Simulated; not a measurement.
# Al: what the fields show

The calculation's input:

```
crystal:
  lattice:
    - [0.0, 1.9974394157, 1.9974394157]
    - [1.9974394157, 0.0, 1.9974394157]
    - [1.9974394157, 1.9974394157, 0.0]
  atoms:
    - { symbol: Al, position: [0.0, 0.0, 0.0] }
hamiltonian:
  xc: r2scan0
  pseudopotentials: { kind: paw }
kpoints:
  mp_grid: { grid: [6, 6, 6] }
scf:
  occupations: { method: fermi_dirac, width: 0.05 }
output:
  forces: true
  stress: true
  eigenvalues: true
  write_density: true
  write_potential: true
  elf: true
  volumetric_format: npy
```

Command:

```sh
dft run input.yaml --threads 2 --pin off --max-ram 5632MiB --backend cpu --events-out ev --progress --plain --runs-dir out
```

Below, planes, directions and counts refer to the conventional cell (a = 3.99 Å, b = 3.99 Å, c = 3.99 Å, α = 90.00°, β = 90.00°, γ = 90.00°).

Space group Fm-3m.

All numbers below come from Kohn-Sham DFT of a periodic cell, r2SCAN0, built-in PAW.

Core electrons are frozen (PAW), and the valence fields are smoothed inside the atomic spheres.

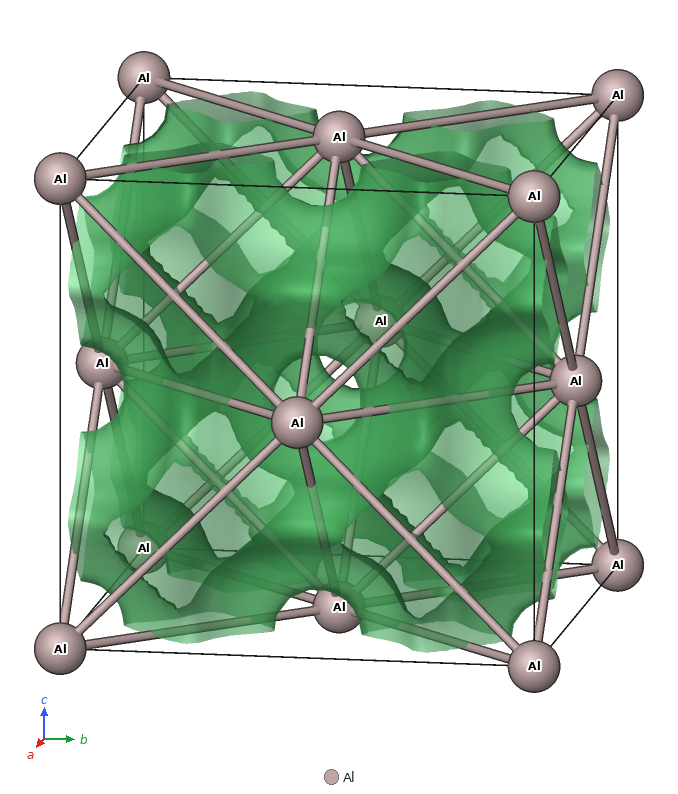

Figure 1. Isosurface of the electron localisation function at 0.55 (green), seen slightly off an axis. Only the valence region is drawn (cores and ρ < 0.01 e/Å³ removed). Sticks mark near contacts.

What do the ELF domains correspond to?

The ELF exceeds this value in one network that runs through the whole crystal, counted in one cell of 4 atoms. Any copies at cell faces, edges or corners count once. There are no localised bonds or lone pairs at this value. Profiles from the grid: Al–Al (2.82 Å): the ELF peaks at about 0.65 between the atoms.

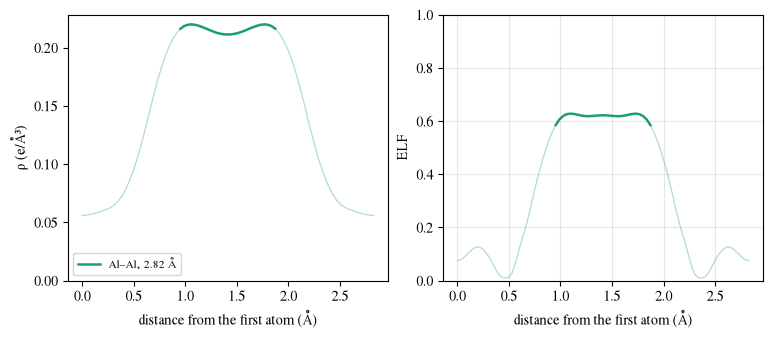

Figure 2. Valence pseudo-density and electron localisation function along straight lines between neighbouring atoms. Thin, pale parts lie inside the atomic spheres.

What can be read from the curves?

Al–Al (2.82 Å): ρ at the midpoint is about 0.21 e/Å³; the ELF peaks at about 0.65 between the atoms.

Does the calculation give a band gap?

It has no gap at the Fermi level at this level of theory.

Timing: the r2SCAN0 single point behind this took 4.3 s on 2 threads of Intel Xeon at 2.8 GHz (Skylake/Cascade Lake), with a peak memory of 0.56 GiB. The host was shared with other jobs. The program was a development build.
